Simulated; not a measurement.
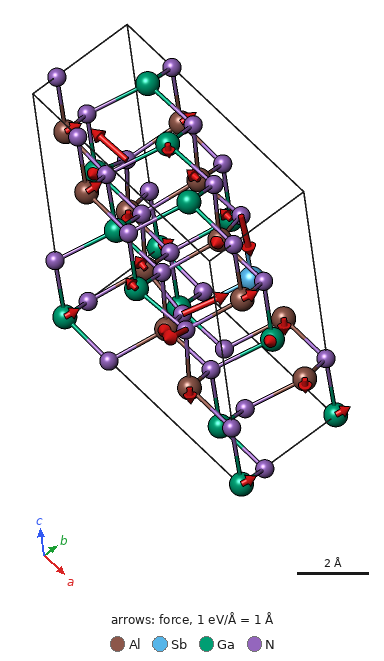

Starting geometry of a defect cell of composition Al$_{8}$Ga$_{7}$SbN$_{16}$ (cell charge +1) with the computed forces as red arrows. Style: ball-and-stick. Shown: the cell of the calculation, slightly off an axis.

Theory: DFT PBE, scalar-relativistic, plane waves, PAW; settings changed.

Input
```yaml
crystal:
  lattice:
    - [-6.3365469572, 0.0, -4.4631407452]
    - [6.3365469572, 0.0, -4.4631407452]
    - [0.0, -6.3365469572, 4.4631407452]
  atoms:
    - { symbol: Al, position: [1.0053436765, 0.7505542832, 0.2465752781] }
    - { symbol: Al, position: [0.2587683985, 0.0039790051, 0.7534247219] }
    - { symbol: Al, position: [0.2412316015, 0.4946563235, 0.2452106067] }
    - { symbol: Al, position: [0.7505542832, 0.0053436765, 0.2465752781] }
    - { symbol: Al, position: [1.0039790051, 0.2587683985, 0.7534247219] }
    - { symbol: Al, position: [0.4960209949, 0.7494457168, 0.7547893933] }
    - { symbol: Al, position: [0.4946563235, 0.2412316015, 0.2452106067] }
    - { symbol: Al, position: [0.7494457168, 0.4960209949, 0.7547893933] }
    - { symbol: Sb, position: [0.75, 0.75, 0.5], spin: 0.2 }
    - { symbol: Ga, position: [0.0034372608, 0.0034372608, 0.0065052444] }
    - { symbol: Ga, position: [0.0030679836, 0.4965627392, 0.5] }
    - { symbol: Ga, position: [0.4965627392, 0.0030679836, 0.5] }
    - { symbol: Ga, position: [0.75, 0.25, 0.0] }
    - { symbol: Ga, position: [0.25, 0.75, 0.0] }
    - { symbol: Ga, position: [0.25, 0.25, 0.5] }
    - { symbol: Ga, position: [0.4969320164, 0.4969320164, -0.0065052444] }
    - { symbol: "N", position: [0.0381196636, 0.757088125, 0.5], spin: 0.2 }
    - { symbol: "N", position: [0.2526166634, 0.0004199661, -0.0039163403] }
    - { symbol: "N", position: [0.2582053651, 0.5043023812, 0.5] }
    - { symbol: "N", position: [0.757088125, 0.0381196636, 0.5], spin: 0.2 }
    - { symbol: "N", position: [0.0004199661, 0.2526166634, -0.0039163403] }
    - { symbol: "N", position: [0.5043363064, 0.7565330037, 0.0039163403] }
    - { symbol: "N", position: [0.5043023812, 0.2582053651, 0.5] }
    - { symbol: "N", position: [0.7565330037, 0.5043363064, 0.0039163403] }
    - { symbol: "N", position: [0.9956976188, 0.9956976188, 0.2539029839] }
    - { symbol: "N", position: [0.2417946349, 0.2417946349, 0.7460970161] }
    - { symbol: "N", position: [0.2473833366, 0.7434669963, 0.2478033027] }
    - { symbol: "N", position: [0.7434669963, 0.2473833366, 0.2478033027] }
    - { symbol: "N", position: [0.9956636936, 0.4995800339, 0.7521966973] }
    - { symbol: "N", position: [0.4995800339, 0.9956636936, 0.7521966973] }
    - { symbol: "N", position: [0.4618803364, 0.4618803364, 0.2189684615], spin: 0.2 }
    - { symbol: "N", position: [0.742911875, 0.742911875, 0.7810315385], spin: 0.2 }
  host:
    lattice:
      - [3.1682734786, 0.0, 0.0]
      - [0.0, 3.1682734786, 0.0]
      - [0.0, 0.0, 4.4631407452]
    atoms:
      - { symbol: Al, position: [0.5, 0.5, 0.5] }
      - { symbol: Ga, position: [0.0, 0.0, 0.0] }
      - { symbol: "N", position: [0.5, 0.0, 0.7382749166] }
      - { symbol: "N", position: [0.0, 0.5, 0.2617250834] }
total_charge: 1
basis:
  ecutwfc: 420
  xc_grid: 1
kpoints:
  mp_grid: { grid: [2, 2, 2], shift: [0.5, 0.5, 0.5] }
hamiltonian:
  xc: pbe
scf:
  occupations: { method: gaussian, width: 0.025 }
  algorithm: density_mixing
output:
  forces: true
  eigenvalues: true
magnetization:
  spin_polarized: true
relax:
  adjacent_minimum: "off"
  f_tol: 0.025
  max_steps: 45
```

Command:
```bash
dft run input.yaml --threads 4 --pin off --max-ram 6144MiB --backend cpu --events-out ev --progress --plain --runs-dir out
```

### What follows when this structure is relaxed?

It isn't relaxed: the largest force vector, on N atoms, is 1.47 eV/Å. The atoms end up moving mostly along the starting forces (cosine between the two patterns 0.89). The energy falls by 0.360 eV per cell of the calculation in 3 geometry steps. The largest force component goes from 1.1 to 0.0066 eV/Å. The largest moves, 0.10 Å, are those of N17, N20, N31 and N32. N31 goes along [1 1 1]. Largest moves by element: N 0.10 Å, Ga 0.02 Å, Al 0.02 Å. Sb stays in place. The cell stays as it was. Near-neighbour distances that change, for instance: Sb9–N17 2.215 → 2.112 Å, Al1–N17 1.876 → 1.914 Å, Ga10–N32 1.945 → 1.980 Å, Ga13–N21 1.945 → 1.955 Å. Among the angles between lasting bonds that change: Sb9–N31–Ga16 100.8° → 103.7°, Al3–N31–Sb9 103.4° → 105.9°, Al3–N31–Al7 117.7° → 115.4°.

Limits of the set-up: the periodic images lie only 7.8 Å apart, so the values are limited by the cell's size; the cell is charged, on a uniform background, and energies carry no finite-size correction.

The run behind this (32 atoms in its input) took 79 s of wall time on 4 threads (processor not recorded). The program was a development build.
